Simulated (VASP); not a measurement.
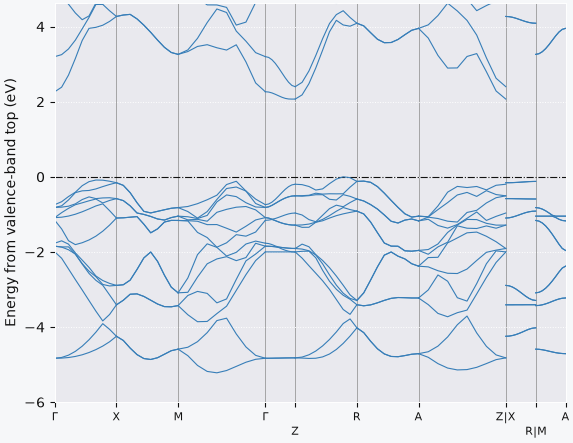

Band structure. Energies are counted from the top of the valence band.

Question: Which Bravais lattice do the labels of the path belong to?

Answer: A primitive tetragonal lattice: the path Γ–X–M–Γ–Z–R–A–Z|X–R|M–A runs through the special points of its Brillouin zone.

System: BiOBr, space group P4/nmm (No. 129), 6 atoms in the cell.

Space group P4/nmm:1 (No. 129). a = 3.916 Å, b = 3.916 Å, c = 8.077 Å, α = 90.00°, β = 90.00°, γ = 90.00°
```
atom  site  symmetry       x       y       z
  Bi    2c       4mm  0.0000  0.5000  0.1540
  Br    2c       4mm  0.0000  0.5000  0.6530
   O    2a      -4m2  0.0000  0.0000  0.0000
```

Computed with VASP 6.6.1: PBEsol, VASP PAW PBE potentials, release 64 (Bi_d, Br, O), no spin polarisation, no spin-orbit coupling, 8×8×4 k mesh, 520 eV cutoff, Gaussian smearing of 0.02 eV.

Question: Is there a gap? Give its size, its kind and where the band edges lie.

Answer: The bands leave a gap. The gap along this path is 2.07 eV and indirect, from the valence-band top between Z and R to the conduction-band bottom at Z; the smallest direct gap is 2.27 eV, at Z.

Question: How much do the top valence band and the lowest conduction band disperse along the path?

Answer: The top valence band spans 1.1 eV and the lowest conduction band 2.3 eV.

Question: What are the direct gaps at M, X and A?

Answer: The direct gaps are 4.08 eV at M, 4.43 eV at X and 5.00 eV at A.

The PAW data sets were made with another functional. Spin-orbit coupling is left out, which matters for Bi and Br. The cell was derived from a database entry in an earlier step, so it needn't be the measured one.

The PBEsol band structure behind this (6 atoms in its input) took 3.7 min (wall time) on one MPI rank of AMD EPYC 9R45 (Zen 5). The command was `mpirun -np 1 vasp_std > vasp.out`. The host was shared, so the time is rough.
